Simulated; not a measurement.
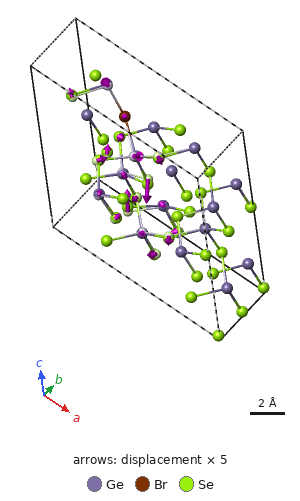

A relaxation of a defect cell of composition Ge₁₆Se₃₁Br (cell charge −1). The starting structure is drawn faded, the final one solid; purple arrows show the displacements, magnified 5 times.

Style: ball-and-stick. Shown: the cell of the calculation (origin shifted), slightly off an axis.

Case: Br on a Se site (d), charge -1, atoms relaxed at the host's cell.

Computed with DFT PBE, scalar-relativistic, plane waves, PAW. (plane-wave cutoff 420 eV; k-point mesh 2 × 2 × 2; occupations gaussian; smearing width 0.01 eV; no spin polarisation; atoms relaxed in a fixed cell; force threshold 0.025 eV/Å; at most 45 steps)

Atoms of which element are displaced furthest, and by how much?

Answer. Selenium: up to 0.30 Å, against 0.21 Å for germanium.

Describe the change and its energy.

Answer. Over 5 geometry steps the energy falls by 0.295 eV per cell of the calculation. The largest force component goes from 0.59 to 0.023 eV/Å. The largest moves, 0.30 Å, are those of Se atoms. Largest moves by element: Se 0.30 Å, Ge 0.21 Å, Br 0.06 Å. The lattice vectors keep their values. Some distances before and after: Ge–Se 2.430 → 2.488 Å, Ge–Se 2.404 → 2.444 Å, Ge–Se 2.425 → 2.462 Å, Ge–Se 2.379 → 2.348 Å. Among the angles between lasting bonds that change: Br–Ge–Se 112.1° → 124.4°, Ge–Br–Ge 125.7° → 136.9°, Se–Ge–Se 103.3° → 97.0°.

Limits of the set-up: the cell is charged, on a uniform background, and energies carry no finite-size correction.

The PBE relaxation behind this (48 atoms in its input) needed 3.4 min on 4 threads of AMD EPYC 9R45 (Zen 5), with a peak memory of 7 GiB. Launch command: `dft run input.yaml --threads 4 --pin off --max-ram 10240MiB --backend cpu --events-out ev --progress --plain --runs-dir out`. The machine was shared, and the program was a development build.
